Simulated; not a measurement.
Band-structure calculation of PbS

PbS (Cmcm, 4 atoms in the cell), computed with DFT, r2SCAN, plane waves, PAW, no spin polarisation.

The structure derives from a Materials Project entry. The geometry comes from this level: r2scan-rvv10 (a point of a series of strains). It belongs to a series of runs on one base structure; here: uniaxial_x strain +2.2%.

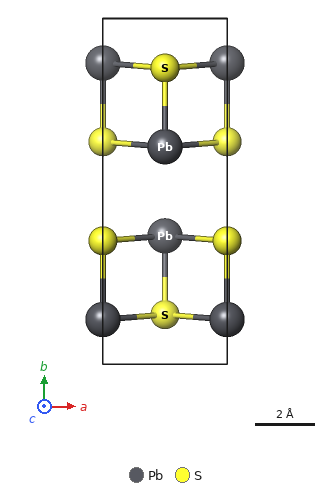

The structure (ball-and-stick view of the cell 2 times as large as that of the calculation, set on its symmetry axes, along the c axis). An atom can appear more than once, as a periodic image.

The input:
```yaml
crystal:
  lattice:
    - [2.1083253776, -5.8692756801, 0.0]
    - [2.1083253776, 5.8692756801, 0.0]
    - [0.0, 0.0, 4.2604423679]
  atoms:
    - { symbol: Pb, position: [0.8710879168, 0.1289120832, 0.75] }
    - { symbol: Pb, position: [0.1289120832, 0.8710879168, 0.25] }
    - { symbol: S, position: [0.6432979777, 0.3567020223, 0.75] }
    - { symbol: S, position: [0.3567020223, 0.6432979777, 0.25] }
kpoints:
  mp_grid: { grid: [6, 6, 6] }
  band_path:
    path:
      - [0.0, 0.0, 0.0]
      - [-0.5, 0.5, 0.0]
      - [-0.2809089673, 0.7190910327, 0.0]
      - [0.2809089673, 0.2809089673, 0.0]
      - [0.0, 0.0, 0.5]
      - [0.2809089673, 0.2809089673, 0.5]
      - [-0.2809089673, 0.7190910327, 0.5]
      - [-0.5, 0.5, 0.5]
      - [0.0, 0.5, 0.0]
      - [-0.5, 0.5, 0.35]
      - [-0.5, -0.5, 0.365885]
      - [-0.5, -0.5, 0.376302]
    npoints: 1
hamiltonian:
  xc: r2scan
scf:
  occupations: { method: fixed }
  n_extra_bands: 5
output:
  forces: true
  stress: true
  eigenvalues: true
  write_density: true
  write_potential: true
  elf: true
  volumetric_format: npy
```

Run as:
```bash
dft run input.yaml --threads 4 --pin off --max-ram 4608MiB --backend cpu --events-out ev --progress --plain --runs-dir out
```

Output:
```
scf.n_extra_bands = 5 over 20 filled bands (N_el = 40.0): the run solves 25 bands
Engine: dft, aarch64-unknown-linux-gnu
Pseudopotentials: kind: paw
Pseudopotential: Pb, paw, valence charge 14, recommended cutoff 500 eV (meta_gga), Pb.paw
Pseudopotential: S, paw, valence charge 6, recommended cutoff 500 eV (meta_gga), S.paw
Functional definition: r2SCAN
  parameter k0 = 0.174
  parameter k1 = 0.065
  parameter a1 = 4.9479
  exchange = r2scan_x(k0 = k0, k1 = k1, a1 = a1)
  correlation = r2scan_c
Crystal: 4 atoms, lattice volume = 105.440 Å³
Basis set: ecut = 500 eV, 2677 PW (Γ), exchange–correlation on 192×192×128 points (64 copies of the dense FFT grid, shifted against one another)
Bands: 25, of which v1, the nominal top of the filled ones, is band 20 counted from 1 (19 counted from 0)
Symmetry: 8 space group operations
Space group: Cmcm (ITA 63), of the structure as read, at distance tolerance 4.7e-5 Å
k-points: 52 of 216
Non-local potential: Pb, projectors of the file, l = 0: 2, l = 1: 2, l = 2: 2, l = 3: 2
Non-local potential: S, projectors of the file, l = 0: 2, l = 1: 2, l = 2: 2
PAW form: soft (Blöchl's): semilocal exchange-correlation on the pseudo side does not see the compensation charge
PAW frozen core: Pb, regenerated for the run's functional (the file was generated under x = pbe(κ = 0.804, μ = 0.2195149727645171), c = pbe(β = 0.06672455060314922))
PAW frozen core: S, regenerated for the run's functional (the file was generated under x = pbe(κ = 0.804, μ = 0.2195149727645171), c = pbe(β = 0.06672455060314922))
PAW one-centre angular grid: Pb, 590 points (default); XC on 160 Gauss nodes
PAW one-centre angular grid: S, 302 points (default); XC on 160 Gauss nodes
Initial density: superposition of atomic densities (neutral atoms: chi_scale 0, normalization atom), corrected by the library's trained network
Initial wavefunctions: pseudopotential atomic-orbital guess
Functional: x = r2scan, c = r2scan; τ floored in thin density (d = 2e-4 eV/Å³)
SCF iter   1: F=—  HF=-25655.895922 eV  |F-HF|=—  |Δ(HF+E_count)|=         —  Δρ=6.22e-3  dr2=2.60e-2  dr2_τ=9.64e-3  ethr=1.77e-3  ⟨swp⟩=4.8  Hψ=5301  notcnv=0  defer=141
preconditioner: auto → Resta (q_TF=auto, 2.321 Å⁻¹)  ε∞=3.3  [insulator: Δε(μ)=1.604 eV  Ē_g=15.099 eV  n_scr=26 (ndim 8)  ℏωp=22.9 eV  f_vac=0.000  ε∞_Penn≈3.3]
SCF iter   2: F=—  HF=-25655.910680 eV  |F-HF|=—  |Δ(HF+E_count)|=   1.48e-2  Δρ=2.88e-3  dr2=6.64e-3  dr2_τ=2.23e-4  ethr=6.50e-5  ⟨swp⟩=2.1  Hψ=2865  notcnv=0  defer=153
SCF iter   3: F=—  HF=-25655.910642 eV  |F-HF|=—  |Δ(HF+E_count)|=   3.87e-5  Δρ=7.61e-4  dr2=4.07e-4  dr2_τ=3.82e-5  ethr=1.66e-5  ⟨swp⟩=3.0  Hψ=2392  notcnv=0  defer=156
SCF iter   4: F=—  HF=-25655.910754 eV  |F-HF|=—  |Δ(HF+E_count)|=   1.13e-4  Δρ=1.87e-4  dr2=3.87e-5  dr2_τ=4.59e-6  ethr=1.02e-6  ⟨swp⟩=2.6  Hψ=2180  notcnv=0  defer=149
SCF iter   5: F=—  HF=-25655.910771 eV  |F-HF|=—  |Δ(HF+E_count)|=   1.64e-5  Δρ=3.96e-5  dr2=1.06e-6  dr2_τ=5.65e-8  ethr=9.68e-8  ⟨swp⟩=2.0  Hψ=1664  notcnv=0  defer=106
SCF iter   6: F=-25655.910772 eV  HF=-25655.910772 eV  |F-HF|=4.08e-8  |Δ(HF+E_count)|=   1.13e-6  Δρ=7.63e-6  dr2=7.72e-8  dr2_τ=8.01e-9  ethr=2.50e-10  ⟨swp⟩=16.4  Hψ=13063  notcnv=0
SCF 1 converged in 6 iterations: F = -25655.910772 eV  dr2 = 7.72e-8
  Residual-converged pass: ⟨swp⟩=1.1  Hψ=1511  notcnv=0  max |occ|·‖R‖ = 7.1e-9 eV (tolerance 1.0e-8 eV)  dr2=7.72e-8  dr2_τ=8.01e-9  dr2_onsite=1.48e-8  max |Δocc| = 0.0e0
  greatest PAW one-centre occupation: 0.981 electrons in one spin orbital (limit 2), on the Pb atom at site 1 (counted from 0), in its partial waves of l = 2
```

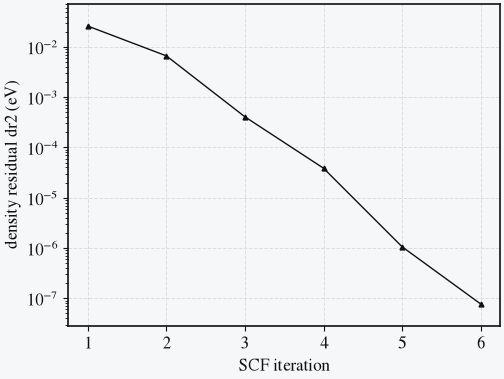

Convergence of the self-consistent field: density residual dr2 against the SCF iteration. The residual falls at every step.

```
NSCF: frozen V_eff on 12 k-points
SCF converged after 6 iterations
Free energy (F): -25655.910772 eV
Harris-Foulkes:  -25655.910772 eV  (|F-HF|=4.08e-8)
Internal energy: -25655.910772 eV  (E = F + TS)
E sigma→0 (E₀):  -25655.910772 eV
Fermi energy:    7.375482 eV
--- Per-component energies (eV) ---
  E_band       = -142.180123
  E_kinetic    = 785.991142
  E_local      = -2495.757177  (includes V_loc(G=0)·N_el)
  E_nonlocal   = 758.513448
  E_hartree    = 974.537093
  E_xc         = -600.450993
  E_vxc        = -478.993890  (∫ρ·V_xc dr)
  E_paw        = -22082.922864  (= ΣΔE_a)
  E_vpaw       = -690.752978  (= ΣTr[D̂ρ^β])
  E_aug_tail   = 0.000040  (compensation charges beyond the density's cutoff)
  E_vtau       = 29.753595  (kinetic-family band-sum trace: ∫τ·v_τ [+ j·A + Jᵃ·Aᵃ] dr)
  E_ewald      = -2997.532933
  E_core_change = 1.711471  (= ΣΔE_core)
  E_smearing   = -0.000000  (= −TS)
  E_closure    = 0.000000  (closes the sum)
  Σ components = -25655.910772   (vs F -25655.910772, Δ=0.00e0)
--- Forces (eV/Å), atoms counted from 1 ---
  atom   1  Pb     0.00000000     0.02595254     0.00000000
  atom   2  Pb     0.00000000    -0.02595254     0.00000000
  atom   3  S      0.00000000    -0.01883270     0.00000000
  atom   4  S      0.00000000     0.01883270     0.00000000
  max |Σ_I F_I| component: 0.00e0 eV/Å
--- Stress (GPa, compression-positive) ---
       -0.941402       0.000000       0.000000
        0.000000       0.867398       0.000000
        0.000000       0.000000      -0.052916
  P = ⅓ Tr σ = -0.0423 GPa (-0.423 kbar)
--- Band table (eV; the first three rows and the last of 52) ---
  k-point 0: bands = ["-9.5890", "-9.4799", "-9.4797", "-9.4710", "-9.4328", "-9.4284", "-9.4227", "-9.4024", "-9.3928", "-9.3426", "-6.0847", "-4.1921", "0.5576", "1.4525", "3.0970", "4.4587", "4.9060", "5.6172", "6.0055", "6.9071", "12.4642", "12.5218", "12.5883", "13.2894", "13.6436"]
  k-point 1: bands = ["-9.5705", "-9.4816", "-9.4797", "-9.4573", "-9.4402", "-9.4378", "-9.4297", "-9.3930", "-9.3873", "-9.3537", "-5.9241", "-4.2135", "0.1568", "1.0899", "3.2626", "4.8604", "5.1148", "5.7919", "6.3210", "6.7541", "11.7113", "11.8431", "12.1084", "12.7114", "12.9117"]
  k-point 2: bands = ["-9.5317", "-9.4851", "-9.4682", "-9.4589", "-9.4581", "-9.4350", "-9.4265", "-9.3839", "-9.3812", "-9.3810", "-5.4756", "-4.3922", "-0.3729", "0.3181", "3.7965", "5.2093", "5.6578", "6.1614", "6.7001", "6.9833", "10.2724", "10.3084", "10.6784", "11.3597", "12.9962"]
  k-point 51: bands = ["-9.5139", "-9.5139", "-9.4523", "-9.4523", "-9.4377", "-9.4377", "-9.3944", "-9.3944", "-9.3933", "-9.3933", "-4.8073", "-4.8073", "-0.7979", "-0.7979", "6.0726", "6.0726", "6.2225", "6.2225", "6.9119", "6.9119", "9.4223", "9.4223", "10.8885", "10.8885", "11.3693"]
```

File bands.tsv:
```
# k_distance	band_0	band_1	band_2	band_3	band_4	band_5	band_6	band_7	band_8	band_9	band_10	band_11	band_12	band_13	band_14	band_15	band_16	band_17	band_18	band_19	band_20	band_21	band_22	band_23	band_24
# fermi_ev = 7.375482
# lock_threshold_ev = 1e-6
# [0, 0, 0] at k_distance = 0.000000
# [-0.5, 0.5, 0] at k_distance = 0.535261
# [-0.2809089673, 0.7190910327, 0] at k_distance = 1.188191
# [0.2809089673, 0.2809089673, 0] at k_distance = 1.754269
# [0, 0, 0.5] at k_distance = 2.869874
# [0.2809089673, 0.2809089673, 0.5] at k_distance = 3.707032
# [-0.2809089673, 0.7190910327, 0.5] at k_distance = 4.273110
# [-0.5, 0.5, 0.5] at k_distance = 4.926040
# [0, 0.5, 0] at k_distance = 6.007917
# [-0.5, 0.5, 0.35] at k_distance = 6.952983
# [-0.5, -0.5, 0.365885] at k_distance = 8.536466
# [-0.5, -0.5, 0.376302] at k_distance = 8.551828
# levels_relative_to = fermi_ev
# free_energy_ev = -25655.910772
# largest_residual_norms_ev = 2.363e-4 2.416e-4 2.091e-4 2.275e-4 2.267e-4 2.258e-4 2.410e-4 2.263e-4 2.325e-4 2.315e-4 8.805e-4 1.118e-3 1.098e-3 8.890e-4 1.851e-3 2.037e-3 1.930e-3 1.925e-3 1.585e-3 1.658e-3 2.091e-3 2.208e-3 2.087e-3 2.877e-3 2.125e-3
0.000000	-16.964460	-16.855355	-16.855176	-16.846486	-16.808240	-16.803845	-16.798136	-16.777851	-16.768323	-16.718116	-13.460214	-11.567562	-6.817923	-5.923026	-4.278499	-2.916830	-2.469441	-1.758313	-1.369970	-0.468381	5.088681	5.146303	5.212836	5.913874	6.268077
0.535261	-16.952250	-16.852581	-16.849979	-16.816305	-16.816165	-16.806471	-16.803089	-16.785651	-16.759108	-16.737952	-13.169065	-12.043950	-7.652859	-5.593181	-2.836509	-2.541245	-1.819922	-1.739423	-1.348813	-0.476435	1.607453	4.725680	5.283135	5.415915	5.944877
1.188191	-16.873179	-16.869974	-16.853898	-16.824171	-16.824104	-16.812621	-16.801748	-16.792080	-16.757235	-16.735842	-12.285224	-12.117940	-8.572261	-7.221007	-2.488401	-1.322509	-1.284080	-1.238213	-0.552013	-0.167192	2.136307	2.292599	2.404354	3.198913	3.974721
1.754269	-16.873179	-16.869974	-16.853898	-16.824171	-16.824104	-16.812621	-16.801748	-16.792080	-16.757235	-16.735842	-12.285224	-12.117940	-8.572261	-7.221007	-2.488401	-1.322509	-1.284080	-1.238213	-0.552013	-0.167192	2.136307	2.292599	2.404354	3.198913	3.974721
2.869874	-16.877321	-16.877321	-16.842511	-16.842511	-16.815197	-16.815197	-16.786630	-16.786630	-16.755423	-16.755423	-12.249081	-12.249081	-7.685294	-7.685294	-2.790145	-2.790145	-1.184225	-1.184225	-0.114210	-0.114210	2.077119	2.077119	3.012919	3.012919	5.662994
3.707032	-16.952628	-16.952628	-16.836326	-16.836326	-16.794969	-16.794969	-16.783401	-16.783401	-16.746135	-16.746135	-11.769500	-11.769500	-7.187638	-7.187638	-4.344036	-4.344036	-2.699830	-2.699830	-1.450254	-1.450254	3.630199	3.630199	6.298579	6.298579	6.764512
4.273110	-16.952628	-16.952628	-16.836326	-16.836326	-16.794969	-16.794969	-16.783401	-16.783401	-16.746135	-16.746135	-11.769500	-11.769500	-7.187638	-7.187638	-4.344036	-4.344036	-2.699830	-2.699830	-1.450254	-1.450254	3.630199	3.630199	6.298579	6.298579	6.764512
4.926040	-16.889397	-16.889397	-16.827770	-16.827770	-16.813202	-16.813202	-16.769894	-16.769894	-16.768777	-16.768777	-12.182815	-12.182815	-8.173350	-8.173350	-1.302843	-1.302843	-1.152960	-1.152960	-0.463631	-0.463631	2.046865	2.046865	3.513041	3.513041	3.993842
6.007917	-16.879482	-16.861185	-16.849307	-16.840127	-16.819386	-16.811314	-16.805914	-16.777891	-16.767452	-16.732860	-12.281385	-12.098242	-8.382637	-7.483409	-2.121931	-2.023666	-1.354808	-1.134915	-0.297713	-0.254216	2.304180	2.315598	2.542474	3.470190	3.648979
6.952983	-16.912707	-16.867794	-16.828867	-16.821152	-16.816935	-16.816370	-16.784983	-16.774388	-16.768358	-16.755072	-12.595078	-11.955164	-8.337646	-7.449387	-1.934958	-1.567840	-1.450730	-1.030947	-0.637439	0.042450	1.603104	2.277851	3.594231	4.180625	4.376151
8.536466	-16.910131	-16.870056	-16.829223	-16.819718	-16.817939	-16.816022	-16.783502	-16.773421	-16.768480	-16.756520	-12.549838	-11.965717	-8.349110	-7.545564	-1.864268	-1.492149	-1.414788	-1.034607	-0.654043	0.058919	1.567877	2.309157	3.532465	4.085383	4.255586
8.551828	-16.908453	-16.871542	-16.829405	-16.818938	-16.818852	-16.815486	-16.782506	-16.772829	-16.768530	-16.757490	-12.519971	-11.974377	-8.353183	-7.606658	-1.817666	-1.442857	-1.391120	-1.040062	-0.664023	0.056144	1.560189	2.324897	3.498539	4.029564	4.179296
```

File rho_z.tsv:
```
# z_ang	rho[e/angstrom^3]
# format = dft-planar-average/11
# lattice	2.108325378	-5.869275680	0.000000000
# lattice	2.108325378	5.869275680	0.000000000
# lattice	0.000000000	0.000000000	4.260442368
# sites	4
# site	82	2.108325378	-4.356034571	3.195331776
# site	82	2.108325378	4.356034571	1.065110592
# site	16	2.108325378	-1.682110671	3.195331776
# site	16	2.108325378	1.682110671	1.065110592
0.000000	1.744148e-1
0.133139	1.862874e-1
0.266278	2.227978e-1
0.399416	2.839132e-1
0.532555	3.643640e-1
0.665694	4.529251e-1
0.798833	5.349592e-1
0.931972	5.943199e-1
1.065111	6.162347e-1
1.198249	5.943199e-1
1.331388	5.349592e-1
1.464527	4.529251e-1
1.597666	3.643640e-1
1.730805	2.839132e-1
1.863944	2.227978e-1
1.997082	1.862874e-1
2.130221	1.744148e-1
2.263360	1.862874e-1
2.396499	2.227978e-1
2.529638	2.839132e-1
2.662776	3.643640e-1
2.795915	4.529251e-1
2.929054	5.349592e-1
3.062193	5.943199e-1
3.195332	6.162347e-1
3.328471	5.943199e-1
3.461609	5.349592e-1
3.594748	4.529251e-1
3.727887	3.643640e-1
3.861026	2.839132e-1
3.994165	2.227978e-1
4.127304	1.862874e-1
```

File v_z.tsv:
```
# z_ang	v_es[eV]	v_tot[eV]
# format = dft-planar-average/11
# xc	r2scan
# density_cutoff_ev	2000
# datasets	Pb=:simpson_from_first_knot:soft:shift=0	S=:simpson_from_first_knot:soft:shift=0
# lattice	2.108325378	-5.869275680	0.000000000
# lattice	2.108325378	5.869275680	0.000000000
# lattice	0.000000000	0.000000000	4.260442368
# sites	4
# site	82	2.108325378	-4.356034571	3.195331776
# site	82	2.108325378	4.356034571	1.065110592
# site	16	2.108325378	-1.682110671	3.195331776
# site	16	2.108325378	1.682110671	1.065110592
0.000000	8.477751e0	-4.092487e-1
0.133139	8.049015e0	-9.418472e-1
0.266278	6.904427e0	-2.362896e0
0.399416	5.349023e0	-4.312752e0
0.532555	3.791827e0	-6.392267e0
0.665694	2.584955e0	-8.140151e0
0.798833	1.841999e0	-9.318452e0
0.931972	1.478060e0	-9.959539e0
1.065111	1.372051e0	-1.014790e1
1.198249	1.478060e0	-9.959539e0
1.331388	1.841999e0	-9.318452e0
1.464527	2.584955e0	-8.140151e0
1.597666	3.791827e0	-6.392267e0
1.730805	5.349023e0	-4.312752e0
1.863944	6.904427e0	-2.362896e0
1.997082	8.049015e0	-9.418472e-1
2.130221	8.477751e0	-4.092487e-1
2.263360	8.049015e0	-9.418472e-1
2.396499	6.904427e0	-2.362896e0
2.529638	5.349023e0	-4.312752e0
2.662776	3.791827e0	-6.392267e0
2.795915	2.584955e0	-8.140151e0
2.929054	1.841999e0	-9.318452e0
3.062193	1.478060e0	-9.959539e0
3.195332	1.372051e0	-1.014790e1
3.328471	1.478060e0	-9.959539e0
3.461609	1.841999e0	-9.318452e0
3.594748	2.584955e0	-8.140151e0
3.727887	3.791827e0	-6.392267e0
3.861026	5.349023e0	-4.312752e0
3.994165	6.904427e0	-2.362896e0
4.127304	8.049015e0	-9.418472e-1
```

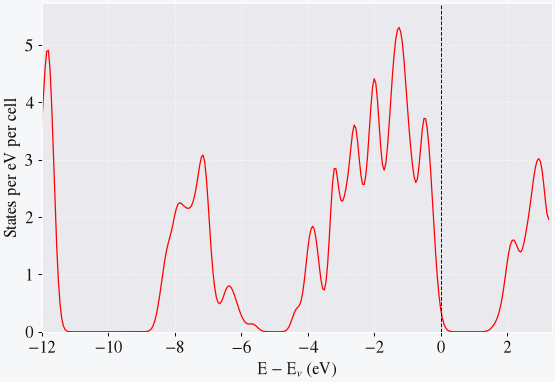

Density of states (the curve is built from the levels of the k mesh with Gaussians 0.3 eV wide, which also blur the band edges), with energies from the valence-band top. There is a gap of 1.61 eV on the k-point mesh. Small ripples come from the finite k-point mesh.

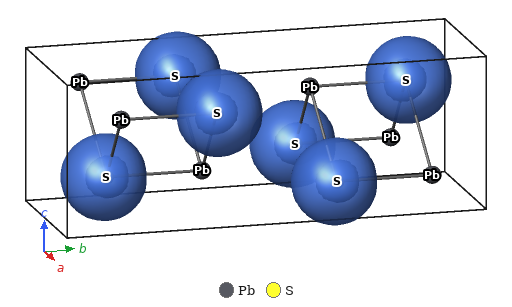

Isosurface of the ELF at 0.75 (blue), seen slightly off an axis. Only the valence region is drawn (cores and ρ < 0.01 e/Å³ removed). Sticks mark near contacts. The outline is the cell set on symmetry axes. Along the contacts the grid gives the following. Pb–S (2.67 Å): the ELF peaks at about 0.85 in the valence shell of S, 0.8 Å from its nucleus, and drops to about 0.25 between the two atoms. Pb–S (3.00 Å): the ELF peaks at about 0.85 in the valence shell of S, 0.8 Å from its nucleus, and drops to about 0.20 between the two atoms. The plotted fields are those of the smooth pseudo-waves, so they aren't physical inside the PAW spheres.

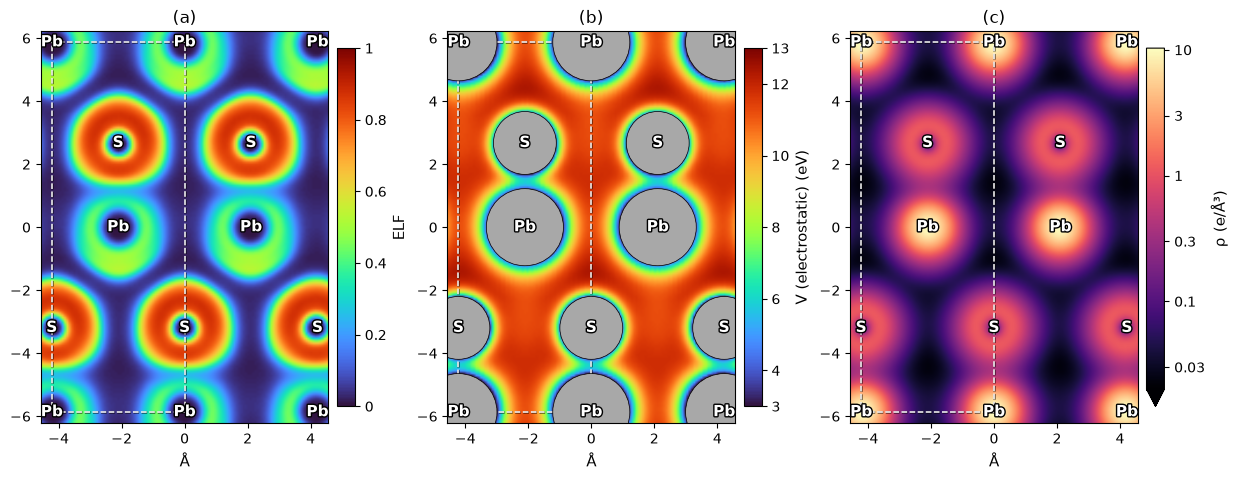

(a) ELF; (b) electrostatic potential energy of an electron; (c) valence electron density on the (001) plane of the conventional cell. Grey discs, where drawn, cover atomic cores. Atoms in the plane: Pb and S. Pb–S (2.67 Å): ρ at the midpoint is about 0.39 e/Å³; the ELF peaks at about 0.85 in the valence shell of S, 0.8 Å from its nucleus, and drops to about 0.25 between the two atoms. Away from the nuclei the density in this plane falls to 0.02 e/Å³ at its lowest. Outside the cores the potential energy rises away from the atoms and is highest about 1.8 Å from the nearest atoms; outside the discs it spans about 9 eV, and its zero is arbitrary.

Summary:

- outcome: converged
- space group (tolerance 0.01 Å): Cmcm (63)
- electrons treated: 40
- free energy: −25655.9108 eV
- Fermi energy: 7.375 eV
- gap on the k-point mesh: 1.61 eV
- pressure: −0.04 GPa
- largest force (length of the vector): 0.026 eV/Å
- hardware: 4 threads of Arm Neoverse V1, 24 GiB of memory available, shared host
- wall time: 7.8 s (CPU time 30 s)
- peak memory: 0.83 GiB

Remarks:

Spin–orbit coupling is left out, which matters for Pb.
